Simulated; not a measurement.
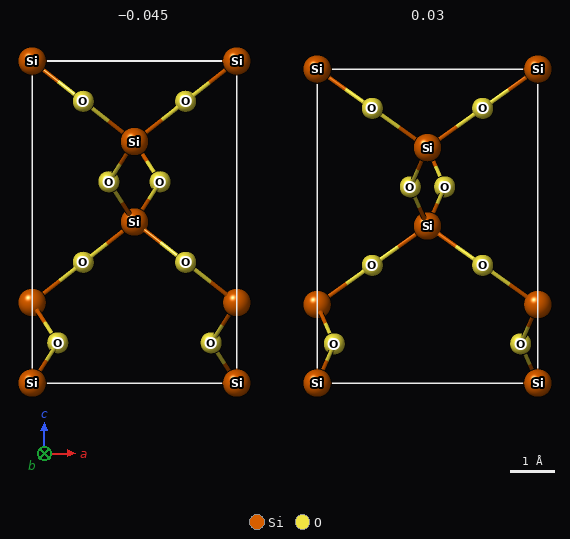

A crystal of SiO$_{2}$ (set up in I-42d), under biaxial strain in the a–b plane (c and atoms relaxed), with energies (extrapolated to zero smearing) counted from the relaxed crystal, which is the row at zero. The picture shows the first and the last member. Style: ball-and-stick. Shown: the cell of the calculation, along the b axis.

Computed with an electronic-structure code: DFT LDA, scalar-relativistic, plane waves, PAW. Settings: plane-wave cutoff 420 eV; k-point mesh 6 × 6 × 4; occupations gaussian; smearing width 0.02 eV; no spin polarisation; force threshold 0.008 eV/Å.

| strain | energy (meV/atom) | a (Å) | c (Å) | band gap (eV) |
| --- | --- | --- | --- | --- |
| −0.045 | 6.52 | 4.707 | 7.407 | 5.99 |
| −0.03 | 2.91 | 4.781 | 7.362 | 5.92 |
| −0.015 | ? | ? | ? | ? |
| 0.0 | 0.00 | 4.929 | 7.289 | 5.76 |
| 0.015 | 0.79 | 5.003 | 7.250 | 5.68 |
| 0.03 | 3.06 | 5.077 | 7.221 | 5.60 |

> Estimate the missing row from the others, and compare with the calculation.

A parabola through three neighbouring rows (−0.045, −0.03, 0.0) gives, with Lagrange weights, (−0.3333)(6.52) + (1.0000)(2.91) + (0.3333)(0.00) = 0.74 meV/atom. The calculation gives 0.72 meV/atom (a = 4.855 Å, c = 7.321 Å). The estimate is 0.02 meV/atom too high. For the gap a parabola through the rows −0.045, −0.03, 0.0 gives 5.84 eV, and the calculation 5.84 eV (semilocal gaps, lower than measured ones as a rule).

The whole series:

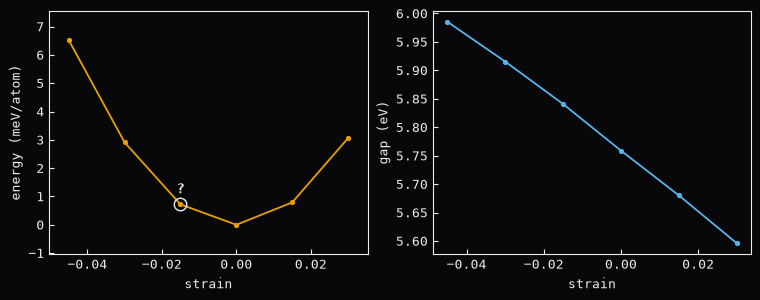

Whether another phase lies lower wasn't checked.

Wall-clock times with 12 atoms in the input, where recorded: LDA single point, 23 s on one thread of virtual AMD Turin (Zen 5); LDA cell relaxation (5 runs), 3.5 to 4.6 min each on one thread of Intel Xeon Platinum 8375C (Ice Lake). Launch command: `dft run input.yaml --threads 1 --pin off --max-ram 2560MiB --backend cpu --events-out ev --progress --plain --runs-dir out`. This isn't a like-for-like benchmark. The hosts were shared, so the times are rough. The program was a development build.
